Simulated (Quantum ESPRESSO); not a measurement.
**Electronic-structure run of HfN (part 2 of 2)**

The same run, continued: HfN (2 atoms in the cell); Kohn-Sham DFT of a periodic cell, LDA, PseudoDojo 0.4.1 SR LDA standard (Quantum ESPRESSO 7.5); cutoff 1142.88 eV, 10×10×10 k-mesh, tetrahedra_opt. The structure derives from an entry of the Crystallography Open Database.

Geometry of the input (Å; fractional positions):
```
0.0000  2.2560  2.2560
2.2560  0.0000  2.2560
2.2560  2.2560  0.0000
Hf 0.0000  0.0000  0.0000
N  0.5000  0.5000  0.5000
```

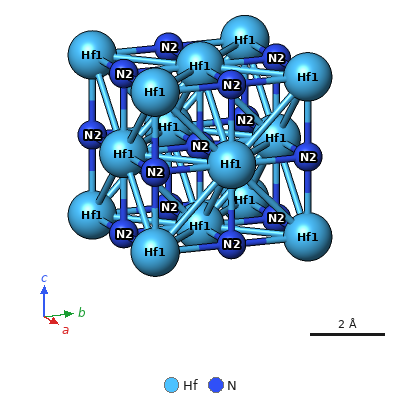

Figure 1. The input geometry (ball-and-stick view of the cell 4 times as large as that of the calculation, set on its symmetry axes, seen slightly off an axis; atoms are numbered from 1 in the order of the input).

Log, continued
```
          k = 0.0000 0.0000 0.0000 (  1989 PWs)   bands (ev):

   -44.2345 -12.6210 -12.6210 -12.6210   1.1203  15.4447  15.4447  15.4447
    18.0210  18.0210  18.0210  20.3423  20.3423  20.3585  28.0444

          k = 0.0707 0.0707-0.0707 (  2028 PWs)   bands (ev):

   -44.2285 -12.7240 -12.6296 -12.6296   1.3547  14.5209  14.8826  14.8826
    18.2707  18.3518  18.3518  21.0367  21.0919  21.0919  28.7961

          k = 0.1414 0.1414-0.1414 (  2012 PWs)   bands (ev):

   -44.2128 -12.9832 -12.6519 -12.6519   1.9863  12.8431  13.8636  13.8636
    18.6835  19.1724  19.1724  22.4492  22.7709  22.7709  30.6019

          k = 0.2121 0.2121-0.2121 (  2012 PWs)   bands (ev):

   -44.1934 -13.2854 -12.6792 -12.6792   2.8308  11.2227  12.9730  12.9730
    19.4251  20.3316  20.3316  23.6609  24.6893  24.6893  31.4140

          k = 0.2828 0.2828-0.2828 (  2024 PWs)   bands (ev):

   -44.1776 -13.5173 -12.7011 -12.7011   3.6180   9.9917  12.3971  12.3971
    20.6075  21.5252  21.5252  23.7453  26.3976  26.3976  30.6423

          k =-0.3536-0.3536 0.3536 (  2006 PWs)   bands (ev):

   -44.1716 -13.6032 -12.7094 -12.7094   3.9659   9.5013  12.1995  12.1995
    21.6704  22.0908  22.0908  22.9664  27.2499  27.2499  30.4898

          k = 0.1414 0.0000-0.0000 (  2025 PWs)   bands (ev):

   -44.2265 -12.7185 -12.6518 -12.6518   1.4196  13.9047  15.0808  15.0808
    17.5212  18.8922  18.8922  20.5124  20.5765  22.3778  29.0324

          k = 0.2121 0.0707-0.0707 (  2007 PWs)   bands (ev):

   -44.2141 -12.9097 -12.6851 -12.6671   1.8787  12.7340  14.2709  14.4773
    17.5354  19.6214  19.7170  21.4214  21.4523  24.0342  30.4997

          k = 0.2828 0.1414-0.1414 (  2013 PWs)   bands (ev):

   -44.1959 -13.1869 -12.7166 -12.6941   2.5856  11.5387  13.2034  13.5979
    18.1337  20.5476  20.7765  22.8874  23.1424  25.5873  31.7399

          k = 0.3536 0.2121-0.2121 (  2006 PWs)   bands (ev):

   -44.1789 -13.4311 -12.7343 -12.7318   3.3144  10.4737  12.5245  12.8493
    19.1639  21.6321  21.8485  23.8273  25.0255  26.7199  30.5142

          k =-0.2828-0.4243 0.4243 (  2013 PWs)   bands (ev):

   -44.1696 -13.5589 -12.7656 -12.7318   3.7739   9.8395  12.3064  12.3974
    20.5415  21.8556  22.2252  24.0387  26.7017  27.2419  29.7477

          k =-0.2121-0.3536 0.3536 (  2013 PWs)   bands (ev):

   -44.1716 -13.5313 -12.7817 -12.7100   3.6971   9.9363  12.3045  12.4995
    20.6886  21.5199  21.8163  24.1276  26.2852  27.2132  30.0377

          k =-0.1414-0.2828 0.2828 (  2004 PWs)   bands (ev):

   -44.1842 -13.3579 -12.7727 -12.6771   3.1283  10.7493  12.5837  13.0414
    19.5558  20.2990  21.7770  23.2928  25.0407  26.2116  30.9903

          k =-0.0707-0.2121 0.2121 (  2010 PWs)   bands (ev):

   -44.2024 -13.0974 -12.7387 -12.6455   2.3696  12.0056  13.2053  13.8321
    18.8620  19.1782  20.6446  21.7632  23.8922  24.4960  31.5763

          k = 0.0000-0.1414 0.1414 (  2019 PWs)   bands (ev):

   -44.2193 -12.8517 -12.6844 -12.6272   1.7081  13.4079  14.0672  14.6327
    18.4572  18.4682  19.4027  20.7396  22.4142  22.6333  29.9040

          k = 0.2828 0.0000-0.0000 (  2009 PWs)   bands (ev):

   -44.2057 -12.9514 -12.7319 -12.7319   2.0635  12.0752  14.6752  14.6752
    16.4738  20.6701  20.6701  20.9853  21.2290  25.4953  31.5021

          k = 0.3536 0.0707-0.0707 (  2015 PWs)   bands (ev):

   -44.1908 -13.1351 -12.7743 -12.7724   2.4554  11.5358  13.9491  14.2625
    16.5913  21.4647  21.5261  22.0636  22.1932  26.6761  32.6298

          k = 0.4243 0.1414-0.1414 (  2009 PWs)   bands (ev):

   -44.1750 -13.3307 -12.8300 -12.7963   2.9181  11.1449  13.0113  13.5689
    17.4022  22.3324  22.3987  23.4976  23.6220  27.2933  30.2268

          k =-0.2121-0.4950 0.4950 (  2019 PWs)   bands (ev):

   -44.1645 -13.4506 -12.8995 -12.7899   3.3072  10.7491  12.5881  12.9483
    18.6505  22.1602  22.6082  24.7431  25.4656  27.5012  28.8303

          k =-0.1414-0.4243 0.4243 (  2013 PWs)   bands (ev):

   -44.1632 -13.4589 -12.9497 -12.7575   3.4788  10.4639  12.5673  12.6763
    20.2069  21.1644  21.8601  24.5576  26.9548  27.4316  29.1987

          k =-0.0707-0.3536 0.3536 (  2010 PWs)   bands (ev):

   -44.1717 -13.3675 -12.9462 -12.7111   3.3264  10.5773  12.4871  13.0208
    20.1471  20.7190  21.6771  23.1816  26.3921  27.1803  30.0506

          k = 0.0000-0.2828 0.2828 (  2013 PWs)   bands (ev):

   -44.1867 -13.2302 -12.8665 -12.6682   2.8904  11.1451  12.7131  13.4659
    19.4975  19.7318  21.7015  22.0928  25.0334  26.1474  31.5072

          k = 0.4243-0.0000 0.0000 (  2008 PWs)   bands (ev):

   -44.1799 -13.2009 -12.8300 -12.8300   2.4461  11.6019  14.5826  14.5826
    15.4739  21.6381  22.2470  22.4913  22.4913  27.3856  32.1141

          k = 0.4950 0.0707-0.0707 (  2018 PWs)   bands (ev):

   -44.1674 -13.3132 -12.8927 -12.8628   2.5577  11.8236  13.8203  14.3165
    15.9343  22.4801  23.0030  23.1474  23.2767  27.5564  29.7406

          k =-0.1414-0.5657 0.5657 (  2018 PWs)   bands (ev):

   -44.1581 -13.3682 -13.0015 -12.8607   2.7808  11.9404  13.0025  13.7176
    16.9665  22.7382  23.1605  24.0794  24.6209  27.3007  28.6069

          k =-0.0707-0.4950 0.4950 (  2019 PWs)   bands (ev):

   -44.1556 -13.3345 -13.1259 -12.8245   3.0640  11.4620  12.8482  13.1135
    18.4060  21.8551  22.4918  24.4985  25.7953  27.8555  29.3699

          k =-0.0000-0.4243 0.4243 (  2011 PWs)   bands (ev):

   -44.1608 -13.3194 -13.1208 -12.7675   3.2931  10.8592  12.6767  12.9350
    20.1570  20.9783  21.5264  23.5433  27.0345  28.6584  29.2085

          k = 0.5657 0.0000-0.0000 (  2020 PWs)   bands (ev):

   -44.1590 -13.3763 -12.9086 -12.9086   2.3536  12.4117  14.6926  14.6926
    14.8041  22.2399  23.4332  23.6373  23.6373  27.1982  28.6100

          k =-0.0707-0.6364 0.6364 (  2024 PWs)   bands (ev):

   -44.1530 -13.4033 -12.9727 -12.9171   2.3828  12.8146  13.7232  14.4508
    15.6650  22.9461  23.4920  23.7030  24.2581  26.6248  28.0916

          k = 0.0000-0.5657 0.5657 (  2038 PWs)   bands (ev):

   -44.1517 -13.3471 -13.0987 -12.8852   2.6465  12.6139  12.9570  13.8131
    16.8266  22.7321  23.2236  24.2957  24.6227  26.8102  28.9363

          k =-0.7071-0.0000 0.0000 (  2044 PWs)   bands (ev):

   -44.1510 -13.4378 -12.9384 -12.9384   2.2357  13.0520  14.5716  14.7715
    14.7715  22.4924  23.9379  23.9379  24.0912  26.3586  27.4911

          k = 0.2828 0.1414 0.0000 (  2006 PWs)   bands (ev):

   -44.2004 -13.0653 -12.7693 -12.6801   2.3290  11.8571  13.6644  14.0855
    17.5781  20.3383  20.9465  21.2982  22.8874  25.5438  31.9391

          k = 0.3536 0.2121-0.0707 (  2015 PWs)   bands (ev):

   -44.1835 -13.2697 -12.8390 -12.7088   2.8979  11.0960  12.9110  13.4580
    18.2098  21.0870  21.9890  22.4741  24.3606  26.7149  31.1792

          k =-0.2828-0.4243 0.5657 (  2011 PWs)   bands (ev):

   -44.1697 -13.4369 -12.8732 -12.7454   3.3750  10.5191  12.5108  12.8959
    19.2159  21.8879  22.0035  23.9819  25.7604  27.3653  29.6506

          k =-0.2121-0.3536 0.4950 (  2016 PWs)   bands (ev):

   -44.1644 -13.5003 -12.8815 -12.7631   3.5633  10.2922  12.5301  12.5487
    20.3778  20.8340  22.4971  24.8123  26.5814  27.3024  29.2426

          k = 0.4243 0.1414-0.0000 (  2012 PWs)   bands (ev):

   -44.1771 -13.2524 -12.8732 -12.7915   2.6859  11.4199  13.6589  13.7901
    16.8055  22.0348  22.2857  22.6092  23.4431  27.3779  30.9308

          k =-0.2121-0.4950 0.6364 (  2021 PWs)   bands (ev):

   -44.1646 -13.3496 -12.9563 -12.8262   2.9456  11.4077  12.9707  13.3887
    17.6343  22.2222  22.8755  23.3199  25.1000  27.6954  29.1484

          k =-0.1414-0.4243 0.5657 (  2022 PWs)   bands (ev):

   -44.1581 -13.3850 -13.0286 -12.8334   3.1612  11.2170  12.7535  12.9997
    18.8404  21.1127  23.0621  24.6078  25.6450  28.1253  28.9121

          k =-0.0707-0.3536 0.4950 (  2016 PWs)   bands (ev):

   -44.1600 -13.3616 -13.0575 -12.7992   3.2543  10.9706  12.7117  12.9173
    19.8625  20.4292  22.5538  23.8913  26.4656  28.5260  29.1022

          k = 0.0000-0.2828 0.4243 (  2009 PWs)   bands (ev):

   -44.1698 -13.3224 -12.9850 -12.7476   3.1611  10.9075  12.6867  13.1706
    18.9196  21.7538  21.8001  22.8669  25.9666  27.5579  29.8431

          k =-0.1414-0.5657 0.7071 (  2020 PWs)   bands (ev):

   -44.1582 -13.3606 -12.9563 -12.9032   2.5709  12.2631  13.6564  13.7884
    16.3922  22.7272  23.0489  23.5778  24.4171  27.2633  28.7021

          k =-0.0707-0.4950 0.6364 (  2014 PWs)   bands (ev):

   -44.1529 -13.3367 -13.0693 -12.9109   2.7369  12.3926  12.9934  13.4573
    17.3697  21.9246  23.6579  23.8296  25.0094  27.3268  29.1140

          k =-0.0000-0.4243 0.5657 (  2012 PWs)   bands (ev):

   -44.1536 -13.2288 -13.2236 -12.8658   3.0012  11.7031  12.9188  13.0827
    18.7237  20.8386  23.2128  24.1885  25.3682  28.4172  30.2886

          k =-0.7071 0.1414-0.0000 (  2028 PWs)   bands (ev):

   -44.1510 -13.3917 -12.9878 -12.9515   2.4449  13.0004  13.6120  13.7730
    16.2864  22.8775  23.1721  23.9434  24.6712  26.5418  28.3251

          k =-0.1414-0.4243 0.7071 (  2016 PWs)   bands (ev):

   -44.1561 -13.3121 -13.0795 -12.8844   2.9707  11.7233  12.9414  13.0879
    18.5037  21.0069  23.4158  23.5499  25.6774  28.2108  29.4580

          k =-0.0707-0.3536 0.6364 (  2016 PWs)   bands (ev):

   -44.1528 -13.2650 -13.1486 -12.9179   2.9812  11.8433  12.9220  13.0108
    19.5933  19.6703  23.6677  24.2139  24.9057  28.8192  30.1418

          k =-0.7071 0.2828-0.0000 (  2002 PWs)   bands (ev):

   -44.1509 -13.2696 -13.1153 -12.9726   2.8191  12.4473  12.9405  13.0791
    18.3749  20.7205  23.8505  23.9525  24.7001  28.3133  30.0006

     the Fermi energy is    18.4532 ev

!    total energy              =    -133.92179760 Ry
     estimated scf accuracy    <          1.0E-10 Ry

     The total energy is the sum of the following terms:
     one-electron contribution =      -6.70525069 Ry
     hartree contribution      =      13.54192232 Ry
     xc contribution           =     -34.54659386 Ry
     ewald contribution        =    -106.21187538 Ry

     convergence has been achieved in  11 iterations

     Forces acting on atoms (cartesian axes, Ry/au):

     atom    1 type  1   force =    -0.00000000    0.00000000    0.00000000
     atom    2 type  2   force =     0.00000000   -0.00000000   -0.00000000

     Total force =     0.000000     Total SCF correction =     0.000000

     Computing stress (Cartesian axis) and pressure

          total   stress  (Ry/bohr**3)                   (kbar)     P=     -121.53
  -0.00082615  -0.00000000   0.00000000         -121.53       -0.00        0.00
  -0.00000000  -0.00082615   0.00000000           -0.00     -121.53        0.00
   0.00000000   0.00000000  -0.00082615            0.00        0.00     -121.53

=------------------------------------------------------------------------------=
   JOB DONE.
=------------------------------------------------------------------------------=
```

File bands.out
```
This program is part of the open-source Quantum ESPRESSO suite
     for quantum simulation of materials; please cite
         "P. Giannozzi et al., J. Phys.:Condens. Matter 21 395502 (2009);
         "P. Giannozzi et al., J. Phys.:Condens. Matter 29 465901 (2017);
         "P. Giannozzi et al., J. Chem. Phys. 152 154105 (2020);
          URL
     in publications or presentations arising from this work. More details at

     Atomic positions and unit cell read from directory:
     ./tmp/pwscf.save/

     Message from routine setup:
     using ibrav=0 with symmetry is DISCOURAGED, use correct ibrav instead

 %%%%%%%%%%%%%%%%%%%%%%%%%%%%%%%%%%%%%%%%%%%%%%%%%%%%%%%%%%%%%%%%%%%%%%%%%%%%%%
     Error in routine setup (1):
     tetrahedra need automatic k-point grid
 %%%%%%%%%%%%%%%%%%%%%%%%%%%%%%%%%%%%%%%%%%%%%%%%%%%%%%%%%%%%%%%%%%%%%%%%%%%%%%

     stopping ...
```

Outcome

```tsv
quantity	value
outcome	refused by the program
space group (tolerance 0.01 Å)	Fm-3m (225)
electrons treated	17
free energy	−1822.0989 eV
Fermi energy of the self-consistent step	18.453 eV
gap on the k-point mesh	none (metallic)
pressure	−12.15 GPa
largest force (length of the vector)	under 0.001 eV/Å
hardware	1 thread of Intel Xeon @ 2.60GHz (Ice Lake), 24 GiB of memory available, shared host
```

Diagnosis

Settings noted for this run: smearing set to tetrahedra_opt (from fixed). The program refused the input: “setup (1): tetrahedra need automatic k-point grid”

Time and hardware: the LDA band structure behind this (2 atoms in its input) lasted 22 s of wall time on one thread of Intel Xeon at 2.6 GHz (Ice Lake). The machine was shared with other jobs, which can slow a run.
